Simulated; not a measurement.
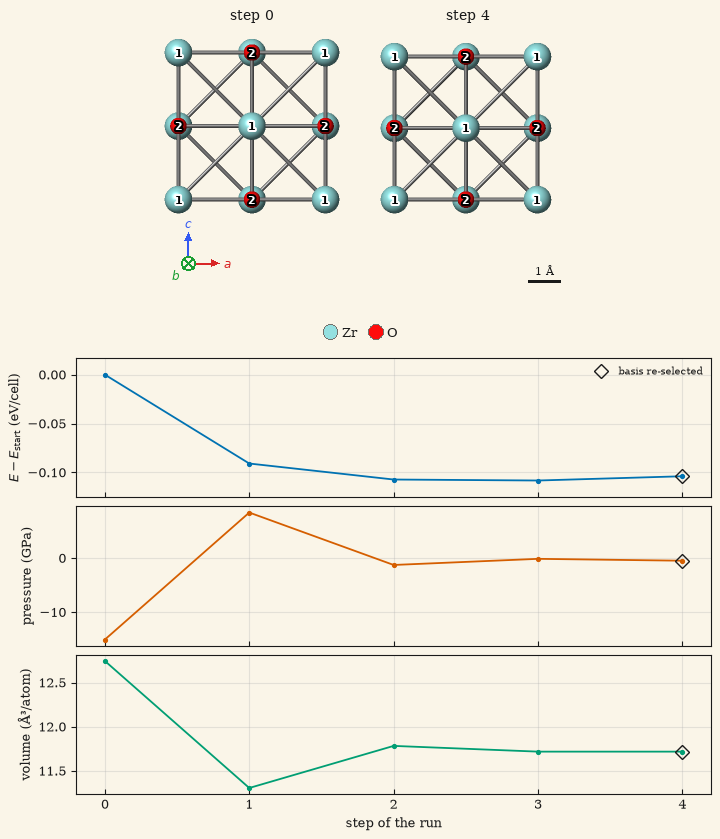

First and last geometry of a relaxation of solid ZrO (a generated structure, set up in Fm-3m) (coarse preliminary run), with the history of the run. A ball-and-stick model of the conventional cell (4 times the calculation's cell), seen along the b axis. Lengths and directions refer to the drawn axes.

Case: S → O on all its sites, cell and atoms relaxed.

The calculation used an electronic-structure code, DFT PBEsol, scalar-relativistic, plane waves, PAW. Set-up: plane-wave cutoff 420 eV; k-point mesh 8 × 8 × 8; occupations gaussian; smearing width 0.1 eV; no spin polarisation; cell and atoms relaxed; force threshold 0.05 eV/Å; at most 60 steps.

Did the run converge, and what did it change?

It converged. The atoms keep their places relative to the cell (all moves are under 0.005 Å). The drawn cell changes as follows: a = b = c 4.672 → 4.543 Å (−2.8 %); the volume changes by −8.1 %. Among the contacts that change: Zr1–Zr1 3.303 → 3.212 Å, Zr1–O2 2.336 → 2.271 Å. The space group stays Fm-3m (No. 225). The energy falls by 0.104 eV per cell of the calculation in 3 accepted moves (4 points after the start). All forces vanish by symmetry, so only the cell relaxes. Pressure: −15.06 GPa at the start and −0.49 GPa at the end. At 1 point the geometry stayed and the basis and grid were re-selected for the new cell (energy shift of 4.4 meV per cell of the calculation at most each time).

Cost: the PBEsol cell relaxation behind this (2 atoms in its input) needed 4.6 s of wall time on one thread of Arm Neoverse V1, with a peak memory of 0.28 GiB. The command was `dft run input.yaml --threads 1 --pin off --max-ram 2560MiB --backend cpu --events-out ev --progress --plain --runs-dir out`. The host was shared, so the time is rough. The program was a development build.
